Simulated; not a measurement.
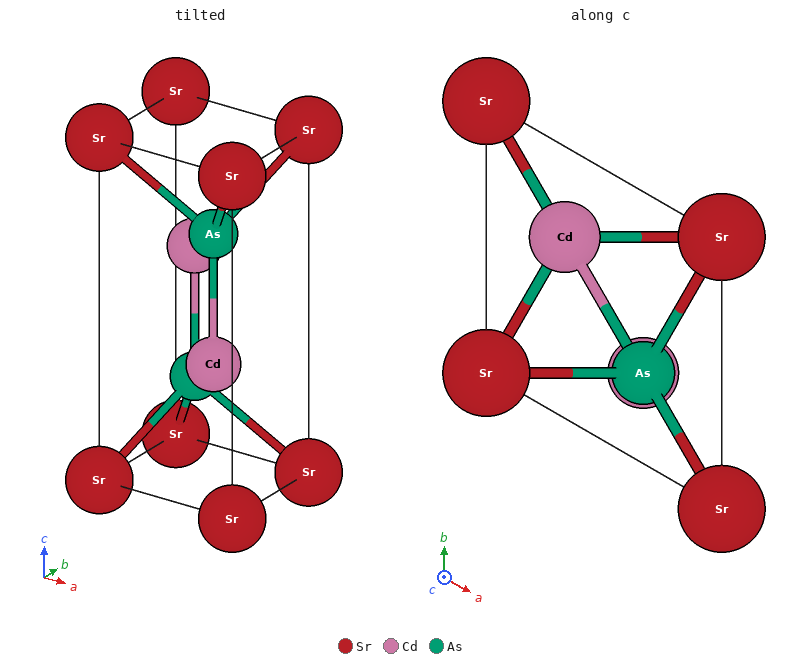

The image is a ball-and-stick drawing of a crystal, viewed slightly off an axis and along the c axis. Thin lines show the conventional unit cell, with boundary atoms drawn in all their periodic places.

SrCd$_{2}$As$_{2}$, CaAl₂Si₂ type, space group P-3m1 (No. 164), a = 4.478 Å, b = 4.478 Å, c = 7.448 Å, α = 90.00°, β = 90.00°, γ = 120.00°. Provenance: a structure listed in the Materials Project. Earlier steps of the study, as a rule a relaxation of our own, may have changed the cell and positions, so they can lie some per cent off the listed ones. It went into a calculation with the program.

This one geometry was computed with an electronic-structure code (DFT, plane waves, PAW) at six levels of theory: PBE with spin-orbit coupling, PBE, PBE0, HSE06, r2SCAN0 and r2SCAN. It was relaxed beforehand with r2SCAN.

> Which level gives the highest pressure at this volume, and what does that say about its equilibrium volume?

Highest: PBE with spin-orbit coupling (1.2 GPa) and PBE (1.2 GPa), which points to the largest equilibrium volume. Lowest, with the smallest volume: r2SCAN0 (-0.6 GPa). Levels within 0.5 GPa of each other can't be told apart.

> How does the band gap change with the level of theory?

PBE with spin-orbit coupling: a gap of 0.08 eV, direct; PBE: a gap of 0.18 eV, direct; r2SCAN: a gap of 0.67 eV, direct; HSE06: a gap of 0.87 eV, direct; PBE0: a gap of 1.43 eV, direct; r2SCAN0: a gap of 1.75 eV, direct.

> Collect the results in a table.

| level | cutoff (eV) | k-mesh of the run's cell | gap (eV) | pressure (GPa) |
| --- | --- | --- | --- | --- |
| PBE with spin-orbit coupling | 420 | 6×6×4 | 0.08 | 1.2 |
| PBE | 420 | 6×6×4 | 0.18 | 1.2 |
| PBE0 | 420 | 6×6×2 | 1.43 | 0.0 |
| HSE06 | 420 | 6×6×2 | 0.87 | 0.1 |
| r2SCAN0 | 500 | 6×6×2 | 1.75 | -0.6 |
| r2SCAN | 500 | 6×6×4 | 0.67 | 0.0 |

Gaps are taken on the k-mesh, the band path or extra points of each run.

Timing: 6 timed runs behind this (inputs of 5 atoms) needed 5.2 s to 1.7 min of wall time each (median 46 s), on 4 threads of Arm Neoverse V2. For example: PBE band structure, 5.2 s; r2SCAN single point, 6.3 s; HSE06 single point, 70 s; PBE0 single point, 75 s; r2SCAN0 single point, 1.7 min. Launch command: `dft run input.yaml --threads 4 --pin off --max-ram 5529MiB --backend cpu --events-out ev --progress --plain --runs-dir out`. The times give a sense of scale, and aren't a controlled comparison. The hosts were shared with other jobs. The program was a development build.
